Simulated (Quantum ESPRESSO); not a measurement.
Projected density-of-states run, with input and output: NiPt (part 2 of 2)

NiPt (R-3m, 2 atoms in the cell); Kohn-Sham DFT of a periodic cell, PBEsol, GBRV 1.5 PBEsol, no spin polarisation (Quantum ESPRESSO 7.5); cutoff 612.26 eV, 6×6×6 k-mesh, fermi-dirac of 0.05 eV. The structure derives from a Materials Project entry.

Geometry of the input (Å; fractional positions):
```
1.3536  0.7815  4.2296
-1.3536  0.7815  4.2296
0.0000  -1.5630  4.2296
Pt 0.5000  0.5000  0.5000
Ni 0.0000  0.0000  0.0000
```

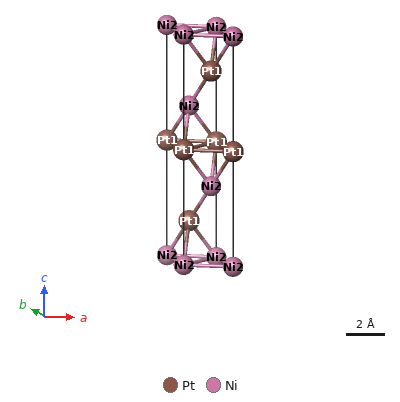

**Figure 1.** The structure as given in the input (ball-and-stick view of the cell 3 times as large as that of the calculation, set on its symmetry axes, seen slightly off an axis; atoms are numbered from 1 in the order of the input). An atom can appear more than once, as a periodic image.

The program's output, continued:
```
   -82.9788 -43.6505 -43.4543 -43.4421 -33.3342 -33.2940 -33.2045  10.8487
    13.8927  15.3279  16.2507  16.5042  17.3639  17.7732  17.9951  18.4946
    18.8241  19.4253  22.5354  26.3761  34.0169  36.5563  37.8160  37.8293
    38.8737

          k = 0.0000-0.6019 0.1112 (   916 PWs)   bands (ev):

   -82.9753 -43.6458 -43.4871 -43.4504 -33.5260 -33.3055 -33.2619  12.7232
    14.2955  14.9828  16.2241  17.2411  17.3661  17.6947  18.2065  19.0247
    19.1420  19.2575  24.6075  27.4774  29.1687  32.9015  36.0974  36.3383
    37.5671

          k = 0.0000 0.9028-0.1668 (   902 PWs)   bands (ev):

   -82.9736 -43.6434 -43.5034 -43.4545 -33.6398 -33.2911 -33.2904  12.8334
    14.1670  16.0581  16.3997  16.9940  17.4356  17.7086  18.4126  19.4009
    19.9553  21.3856  23.1060  26.6261  28.5823  32.0054  35.0170  35.4028
    35.8052

          k =-0.2606-0.1505 0.1112 (   928 PWs)   bands (ev):

   -82.9788 -43.6504 -43.4543 -43.4421 -33.3344 -33.2940 -33.2045  10.9160
    13.8748  15.3628  16.1800  16.5052  17.2936  17.7147  17.9687  18.6464
    18.7048  19.6706  21.9493  26.9619  34.7129  36.0752  36.8500  38.0649
    38.6388

          k =-0.2606-0.4514 0.1668 (   928 PWs)   bands (ev):

   -82.9762 -43.6470 -43.4759 -43.4514 -33.4465 -33.3126 -33.2699  12.6513
    14.6544  14.7274  15.3162  16.8264  17.4302  18.0428  18.2799  18.4872
    19.2700  19.3457  23.2581  28.9192  30.8689  32.6289  34.3031  36.6345
    40.3883

          k =-0.2606 1.0533-0.1112 (   917 PWs)   bands (ev):

   -82.9736 -43.6436 -43.4952 -43.4629 -33.5815 -33.3505 -33.2907  13.7937
    14.2787  15.5663  15.9758  16.2179  17.1907  18.2822  18.6824  18.9687
    19.4053  21.3910  24.9900  25.4721  30.8564  31.3655  32.5543  32.7847
    36.4245

          k =-0.2606 0.7524-0.0556 (   919 PWs)   bands (ev):

   -82.9736 -43.6436 -43.4952 -43.4629 -33.5816 -33.3504 -33.2905  13.6983
    14.4837  15.1630  16.1248  16.2849  17.3168  18.1540  18.4828  18.9173
    19.5970  21.3189  25.2826  27.6255  28.9102  30.6899  31.0723  32.9818
    38.1501

          k =-0.2606 0.4514 0.0000 (   933 PWs)   bands (ev):

   -82.9762 -43.6471 -43.4758 -43.4514 -33.4467 -33.3123 -33.2699  12.4755
    14.6982  14.8725  15.1773  16.8359  17.5788  17.9252  18.2289  18.3156
    19.3121  19.5081  25.2645  26.4120  31.3836  32.2373  34.5566  35.7282
    41.1400

          k =-0.5213-0.3009 0.2224 (   931 PWs)   bands (ev):

   -82.9753 -43.6460 -43.4873 -43.4504 -33.5253 -33.3049 -33.2617  12.6137
    13.9501  14.8172  16.6211  16.7921  17.8077  18.1405  18.6078  19.0836
    19.1137  19.7564  22.3822  29.5252  29.6331  31.5621  33.2507  37.3682
    38.7914

          k =-0.5213 1.2038-0.0556 (   922 PWs)   bands (ev):

   -82.9736 -43.6438 -43.4955 -43.4629 -33.5807 -33.3505 -33.2899  13.4279
    13.9886  15.1285  16.1514  16.6152  17.9968  18.2068  19.0536  19.3497
    19.6463  21.0765  23.7071  26.7422  28.4739  29.7492  32.9105  36.1676
    37.8226

          k =-0.5213 0.9028-0.0000 (   922 PWs)   bands (ev):

   -82.9727 -43.6426 -43.4844 -43.4842 -33.5026 -33.5019 -33.2827  14.5639
    15.0421  15.2005  15.4602  15.5524  17.6843  18.4878  18.5957  19.1693
    19.4808  23.6798  24.4197  25.7198  27.8839  29.1236  32.7224  33.3873
    37.0328

          k = 0.7819 0.4514-0.3336 (   916 PWs)   bands (ev):

   -82.9736 -43.6440 -43.5039 -43.4546 -33.6384 -33.2902 -33.2895  12.5870
    13.4465  14.9861  16.5854  17.6843  19.0869  19.3798  19.4943  19.6346
    19.9076  20.0660  21.5980  25.2487  28.7598  31.4336  32.2991  36.7922
    38.8760

          k = 0.0000 0.0000 0.1668 (   938 PWs)   bands (ev):

   -82.9805 -43.6525 -43.4379 -43.4379 -33.3496 -33.1757 -33.1757  10.0730
    13.3125  15.8111  15.8111  17.3962  17.3962  17.4749  18.5748  18.6437
    18.6437  19.4629  19.4629  27.5144  35.0116  38.4190  39.3350  39.3350
    41.8864

          k = 0.0000-0.3009 0.2224 (   932 PWs)   bands (ev):

   -82.9788 -43.6501 -43.4544 -43.4421 -33.3355 -33.2939 -33.2046  11.2235
    13.9108  15.3253  16.2798  16.5921  17.2562  17.6116  18.0088  18.2945
    18.8472  18.9530  21.1904  28.9798  33.6431  37.0933  37.9281  38.4558
    39.3317

          k = 0.0000 1.2038-0.0556 (   920 PWs)   bands (ev):

   -82.9753 -43.6456 -43.4872 -43.4504 -33.5257 -33.3060 -33.2619  12.9408
    13.9700  15.6158  16.1822  16.8762  17.5078  17.8035  18.2749  18.8768
    18.9932  19.2801  22.7425  27.4392  31.8206  34.4387  35.5003  36.3459
    38.1946

          k = 0.0000 0.9028-0.0000 (   904 PWs)   bands (ev):

   -82.9736 -43.6436 -43.5035 -43.4545 -33.6395 -33.2907 -33.2904  12.7766
    13.9341  15.5132  16.9837  17.1074  17.4470  18.0551  18.8382  19.3985
    19.9685  21.2309  22.7365  25.9570  29.4868  31.2571  33.3915  35.8854
    37.4763

          k = 0.0000 0.6019 0.0556 (   926 PWs)   bands (ev):

   -82.9753 -43.6460 -43.4872 -43.4504 -33.5258 -33.3049 -33.2618  12.5746
    14.2859  14.6799  16.3939  16.9777  17.7146  17.7728  18.4272  18.9960
    19.1717  19.5431  24.9465  27.0479  29.6952  31.2523  34.3074  36.6420
    39.7184

          k =-0.2606-0.1505 0.2780 (   932 PWs)   bands (ev):

   -82.9788 -43.6500 -43.4544 -43.4421 -33.3358 -33.2939 -33.2045  11.4010
    13.8659  15.3928  15.9187  16.6170  17.2771  17.3781  18.0305  18.5597
    18.8277  19.5588  20.2062  29.8732  34.8644  36.2059  36.5232  37.8968
    39.2499

          k =-0.2606 1.3543 0.0000 (   923 PWs)   bands (ev):

   -82.9762 -43.6468 -43.4761 -43.4514 -33.4461 -33.3133 -33.2700  13.1275
    14.3303  14.6688  15.4325  16.8861  17.2680  18.1426  18.4220  18.8586
    18.9818  19.2515  21.4026  30.4682  31.8196  32.6318  35.0863  37.9440
    38.5993

          k =-0.2606 1.0533 0.0556 (   922 PWs)   bands (ev):

   -82.9736 -43.6437 -43.4954 -43.4629 -33.5809 -33.3505 -33.2905  13.7124
    13.9762  15.4653  16.1207  16.4189  17.5329  18.1383  18.8563  19.3693
    19.5053  21.6226  23.2617  25.2736  29.6874  32.3793  33.6951  34.5367
    36.4378

          k =-0.2606 0.7524 0.1112 (   917 PWs)   bands (ev):

   -82.9736 -43.6437 -43.4953 -43.4629 -33.5812 -33.3504 -33.2901  13.5366
    14.2114  15.1179  16.1712  16.4685  17.7779  18.0000  18.7426  18.9993
    19.7135  21.2079  25.0095  27.5819  28.6697  29.6850  30.8742  34.5085
    38.9911

          k = 1.0425 0.6019-0.2780 (   935 PWs)   bands (ev):

   -82.9753 -43.6459 -43.4874 -43.4504 -33.5250 -33.3054 -33.2617  12.8329
    13.7445  15.0262  16.6479  16.8641  17.6665  18.4298  18.6782  19.0684
    19.5939  19.7642  20.2284  28.4509  32.1540  33.1465  33.5461  37.1522
    39.0755

          k = 1.0425 0.3009-0.2224 (   923 PWs)   bands (ev):

   -82.9736 -43.6438 -43.4955 -43.4629 -33.5805 -33.3505 -33.2901  13.4901
    13.9211  15.2297  16.1529  16.6115  17.9538  18.2165  18.9298  19.4667
    19.8165  21.5923  22.4813  25.8190  28.7413  31.1056  34.1897  35.9763
    38.6377

          k = 1.0425-0.0000-0.1668 (   918 PWs)   bands (ev):

   -82.9727 -43.6426 -43.4844 -43.4841 -33.5026 -33.5019 -33.2827  14.5652
    15.0412  15.2105  15.4025  15.6043  17.6707  18.5039  18.5664  19.2646
    19.4091  23.7761  24.1601  26.4278  26.8667  30.2196  31.2534  35.1953
    35.6412

          k = 0.7819 0.4514-0.1668 (   913 PWs)   bands (ev):

   -82.9736 -43.6438 -43.5038 -43.4546 -33.6388 -33.2902 -33.2899  12.6537
    13.5828  15.1150  16.7263  17.5209  18.1886  19.0906  19.3610  19.4414
    20.0141  20.5880  21.9926  25.4071  29.2448  31.6914  31.9686  36.4329
    39.3338

          k = 0.0000 0.0000 0.3336 (   944 PWs)   bands (ev):

   -82.9805 -43.6518 -43.4379 -43.4379 -33.3518 -33.1757 -33.1757  10.6366
    13.4252  15.8974  15.8974  16.4054  17.7043  17.7480  17.7480  18.5176
    18.5176  19.0129  19.0129  30.3892  35.2691  37.7164  40.5377  40.6169
    40.6169

          k = 0.0000 1.5047 0.0556 (   935 PWs)   bands (ev):

   -82.9788 -43.6496 -43.4544 -43.4421 -33.3369 -33.2938 -33.2046  11.8364
    13.8499  15.3423  15.7884  16.7002  16.9524  17.8359  18.1123  18.2612
    18.4749  18.9341  20.1055  32.1063  33.6554  36.9915  37.6344  37.8653
    38.7765

          k = 0.0000 1.2038 0.1112 (   924 PWs)   bands (ev):

   -82.9753 -43.6457 -43.4874 -43.4504 -33.5253 -33.3059 -33.2619  13.0283
    13.7177  15.4170  16.4522  17.1563  17.2434  18.3008  18.6301  18.9764
    18.9772  19.2892  21.1085  27.6718  33.8746  33.9662  35.0532  35.6989
    38.9141

          k = 1.3031 0.7524-0.2224 (   933 PWs)   bands (ev):

   -82.9788 -43.6496 -43.4544 -43.4421 -33.3370 -33.2938 -33.2046  11.9783
    13.8021  15.3210  15.5601  16.7286  17.0468  17.6056  18.0524  18.4621
    18.9113  19.2022  19.3490  32.8503  34.2392  36.2049  36.8487  37.1915
    39.5212

          k = 1.3031 0.4514-0.1668 (   928 PWs)   bands (ev):

   -82.9762 -43.6467 -43.4761 -43.4514 -33.4459 -33.3137 -33.2700  13.6762
    13.8476  14.6792  15.4287  17.0153  17.2090  18.1647  18.4370  18.6202
    19.0394  19.8979  20.2225  30.5501  31.5331  35.5050  35.5097  36.3643
    38.1175

          k = 0.0000 0.0000-0.5004 (   948 PWs)   bands (ev):

   -82.9805 -43.6515 -43.4379 -43.4379 -33.3528 -33.1758 -33.1758  11.0035
    13.5241  15.5751  15.9427  15.9427  17.5726  18.1720  18.1720  18.2997
    18.2997  18.6936  18.6936  32.5328  35.4132  35.7367  40.8669  40.8669
    41.1745

     the Fermi energy is    19.5195 ev

!    total energy              =    -553.64833006 Ry
     estimated scf accuracy    <          1.8E-11 Ry
     smearing contrib. (-TS)   =      -0.00257345 Ry
     internal energy E=F+TS    =    -553.64575662 Ry

     The total energy is F=E-TS. E is the sum of the following terms:
     one-electron contribution =    -230.60187692 Ry
     hartree contribution      =     140.94312720 Ry
     xc contribution           =     -91.82657891 Ry
     ewald contribution        =    -372.16042798 Ry

     convergence has been achieved in  17 iterations

     negative rho (up, down):  1.731E-01 0.000E+00

     Forces acting on atoms (cartesian axes, Ry/au):

     atom    1 type  1   force =     0.00000000    0.00000000   -0.00000000
     atom    2 type  2   force =    -0.00000000   -0.00000000    0.00000000

     Total force =     0.000000     Total SCF correction =     0.000000

     Computing stress (Cartesian axis) and pressure

     negative rho (up, down):  1.731E-01 0.000E+00
          total   stress  (Ry/bohr**3)                   (kbar)     P=     -101.72
  -0.00066400   0.00000000  -0.00000000          -97.68        0.00       -0.00
  -0.00000000  -0.00066400   0.00000000           -0.00      -97.68        0.00
  -0.00000000  -0.00000000  -0.00074637           -0.00       -0.00     -109.80

=------------------------------------------------------------------------------=
   JOB DONE.
=------------------------------------------------------------------------------=
```

File projwfc.out:
```
This program is part of the open-source Quantum ESPRESSO suite
     for quantum simulation of materials; please cite
         "P. Giannozzi et al., J. Phys.:Condens. Matter 21 395502 (2009);
         "P. Giannozzi et al., J. Phys.:Condens. Matter 29 465901 (2017);
         "P. Giannozzi et al., J. Chem. Phys. 152 154105 (2020);
          URL
     in publications or presentations arising from this work. More details at

     ./tmp/pwscf.save/

     IMPORTANT: XC functional enforced from input :
     Exchange-correlation= PBESOL
                           (   1   4  10   8   0   0   0)
     Any further DFT definition will be discarded
     Please, verify this is what you really want

     G-vector sticks info
     --------------------
     sticks:   dense  smooth     PW     G-vecs:    dense   smooth      PW
     Sum        1187     589    211                20905     7337    1557

     Using Slab Decomposition

     Check: negative core charge=   -0.000004

     negative rho (up, down):  1.731E-01 0.000E+00

     Optimized tetrahedron method (read from file)
     [opt_tetra]  Optimized tetrahedron method is used.

     Calling projwave ....
     Subspace diagonalization in iterative solution of the eigenvalue problem:
     a serial algorithm will be used

  Problem Sizes
  natomwfc =           25
  nbnd     =           25
  nkstot   =           85
  npwx     =          947
  nkb      =           36

     Atomic states used for projection
     (read from pseudopotential files):

     state #   1: atom   1 (Pt ), wfc  1 (l=1 m= 1)
     state #   2: atom   1 (Pt ), wfc  1 (l=1 m= 2)
     state #   3: atom   1 (Pt ), wfc  1 (l=1 m= 3)
     state #   4: atom   1 (Pt ), wfc  2 (l=2 m= 1)
     state #   5: atom   1 (Pt ), wfc  2 (l=2 m= 2)
     state #   6: atom   1 (Pt ), wfc  2 (l=2 m= 3)
     state #   7: atom   1 (Pt ), wfc  2 (l=2 m= 4)
     state #   8: atom   1 (Pt ), wfc  2 (l=2 m= 5)
     state #   9: atom   1 (Pt ), wfc  3 (l=0 m= 1)
     state #  10: atom   1 (Pt ), wfc  4 (l=1 m= 1)
     state #  11: atom   1 (Pt ), wfc  4 (l=1 m= 2)
     state #  12: atom   1 (Pt ), wfc  4 (l=1 m= 3)
     state #  13: atom   2 (Ni ), wfc  1 (l=0 m= 1)
     state #  14: atom   2 (Ni ), wfc  2 (l=1 m= 1)
     state #  15: atom   2 (Ni ), wfc  2 (l=1 m= 2)
     state #  16: atom   2 (Ni ), wfc  2 (l=1 m= 3)
     state #  17: atom   2 (Ni ), wfc  3 (l=2 m= 1)
     state #  18: atom   2 (Ni ), wfc  3 (l=2 m= 2)
     state #  19: atom   2 (Ni ), wfc  3 (l=2 m= 3)
     state #  20: atom   2 (Ni ), wfc  3 (l=2 m= 4)
     state #  21: atom   2 (Ni ), wfc  3 (l=2 m= 5)
     state #  22: atom   2 (Ni ), wfc  4 (l=0 m= 1)
     state #  23: atom   2 (Ni ), wfc  5 (l=1 m= 1)
     state #  24: atom   2 (Ni ), wfc  5 (l=1 m= 2)
     state #  25: atom   2 (Ni ), wfc  5 (l=1 m= 3)

[... projections at each k point ...]
Lowdin Charges:

     Atom #   1: total charge =  16.1070, s =  0.4614,
     Atom #   1: total charge =  16.1070, p =  7.1451, pz=  2.3596, px=  2.3927, py=  2.3927,
     Atom #   1: total charge =  16.1070, d =  8.5005, dz2=  1.6421, dxz=  1.7676, dyz=  1.7676, dx2-y2=  1.6616, dxy=  1.6616,
     Atom #   2: total charge =  17.8417, s =  2.3157,
     Atom #   2: total charge =  17.8417, p =  6.9323, pz=  2.3471, px=  2.2926, py=  2.2926,
     Atom #   2: total charge =  17.8417, d =  8.5936, dz2=  1.7211, dxz=  1.6835, dyz=  1.6835, dx2-y2=  1.7527, dxy=  1.7527,
     Spilling Parameter:   0.0015

=------------------------------------------------------------------------------=
   JOB DONE.
=------------------------------------------------------------------------------=
```

Key numbers:

- outcome: converged
- space group (tolerance 0.01 Å): R-3m (166)
- electrons treated: 34
- free energy: −7532.7693 eV
- gap on the k-point mesh: none (metallic)
- pressure: −10.17 GPa
- largest force (length of the vector): under 0.001 eV/Å
- hardware: 2 threads of Arm Neoverse V1, 24 GiB of memory available, shared host
- wall time: 61 s (CPU time 2 min)
- peak memory: 0.18 GiB

Notes on the run: negative rho. Points of doubt noted for this run: coarse mesh. The run has no spin polarisation, so a magnetic state may lie lower. Spin–orbit coupling is left out, which matters for Pt. The cell is under a tension of 10.2 GPa at this level, so it is not at its volume of zero pressure.
